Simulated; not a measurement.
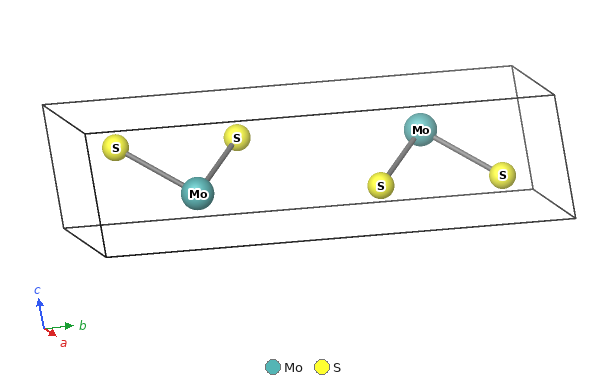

Shown here is a ball-and-stick view of the crystal, taken slightly off an axis. The edges of the conventional unit cell are marked.

Contacts drawn as bonds: Mo–S up to 3.02 Å (cut-off distances).

Find the formula by counting the atoms in the cell.

Answer. MoS2. The cell holds 2 Mo, 4 S, counting shared atoms by their share.

State the lattice type.

Answer. Primitive monoclinic.

Give the space group.

Answer. P2_1/m (No. 11), with Mo on 2e and S on 4f.

Describe the bonded network.

Answer. The bonds build MoS2 layers parallel to (010).

It goes back to a structure as deposited in the Crystallography Open Database. The cell was then strained or its atoms displaced on purpose. An electronic-structure calculation with the program was run on it.

A run of the PBE+D3(BJ) single point behind this (6 atoms in its input) took 17 s of wall time on 2 threads of Intel Xeon Platinum 8259CL (Skylake/Cascade Lake), with a peak memory of 0.81 GiB. The host was shared with other jobs. The program was a development build.
